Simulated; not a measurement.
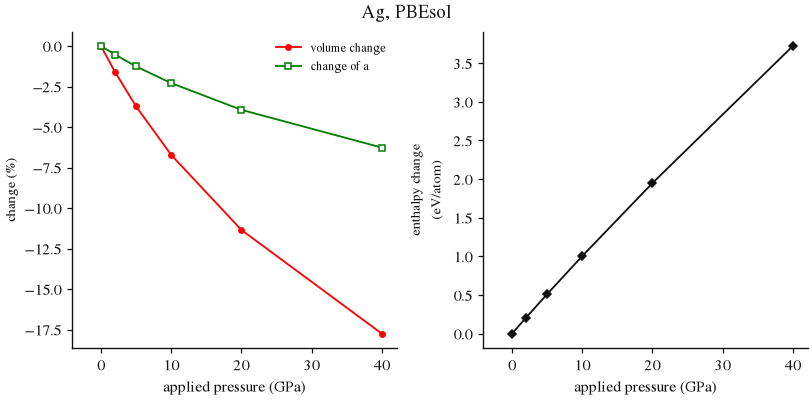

Plotted: volume change, change of a and enthalpy change against applied pressure for Ag, space group R-3m (No. 166).

Cell as given: a = 7.212 Å, b = 7.212 Å, c = 7.212 Å, α = 22.94°, β = 22.94°, γ = 22.94°; 3 atoms.

Method: volume, enthalpy and cell of a crystal along a series of hydrostatic pressures at zero temperature, keeping its symmetry; changes are against the given cell; the k mesh follows the cell and the gap; plane waves with PAW datasets, Γ-centred k mesh; energies extrapolated to zero smearing. Level: PBEsol, no spin polarisation.

| setting | value |
| --- | --- |
| wave cutoff | 420 eV |
| occupations | Gaussian |
| k mesh at zero pressure | 18×18×18 |
| smearing width at zero pressure | 0.1 eV |

The change of b equals the change of a; the change of c equals the change of a.

The point at applied pressure −2 GPa is left out of the plot. What does the calculation give there?

| applied pressure (GPa) | volume change (%) | change of a (%) | enthalpy change (eV/atom) |
| --- | --- | --- | --- |
| −2 | 1.80 | 0.60 | −0.21 |

Time and hardware: 7 timed runs behind this (inputs of 3 atoms) took 47 s to 11 min of wall time each (median 54 s), on one thread of AMD EPYC 9R45 (Zen 5) or Intel Xeon at 2.5 GHz (Skylake/Cascade Lake). Of these: PBEsol cell relaxation, 11 min. The hosts were shared, so the times are rough. The program was a development build.
